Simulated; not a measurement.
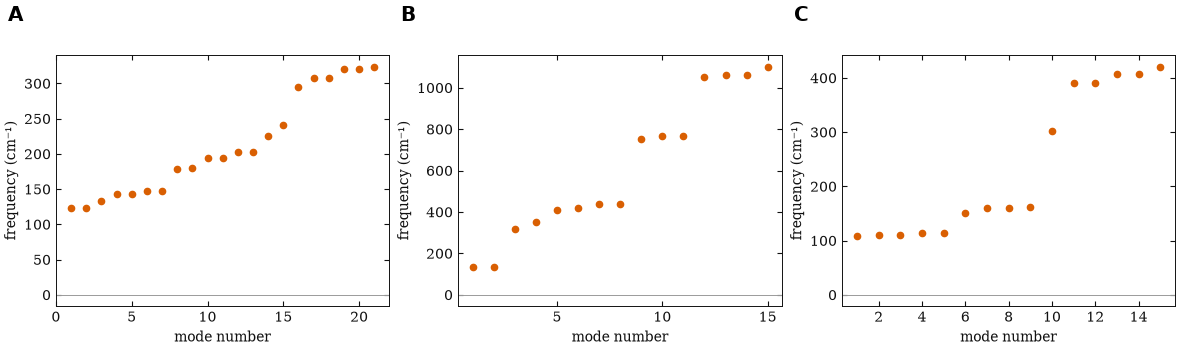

Each panel shows the zone-centre optical phonon frequencies (the three acoustic modes are left out) for one of these solids: AlCu₃, P6_3/mmc (No. 194), 11.7 Å³/atom; SiO₂, I-42d (No. 122), 15.2 Å³/atom; Ta₂Si, I4/mcm (No. 140), 16.1 Å³/atom.

Calculation: harmonic phonon frequencies at the zone centre with atoms at rest in the given cell, without the long-range term of polar modes, the three translations left out, imaginary frequencies are negative; plane waves with PAW datasets, Γ-centred k mesh. Level: PBEsol, no spin polarisation.

Match the panels to the solids.

Answer. A is AlCu₃ (modes from 123.7 to 323.7 cm⁻¹); B is SiO₂ (modes from 131.8 to 1101.4 cm⁻¹); C is Ta₂Si (modes from 108.2 to 420.6 cm⁻¹).

For AlCu₃, limits of the calculation: metal sensitive to the k mesh.

For Ta₂Si, limits of the calculation: metal sensitive to the k mesh.

Run times: 3 timed runs behind this (PBEsol phonon) needed 81 s to 14 min of wall time each, on 2 threads of various AMD EPYC and Intel Xeon processors. The hosts were shared with other jobs. The program was a development build.
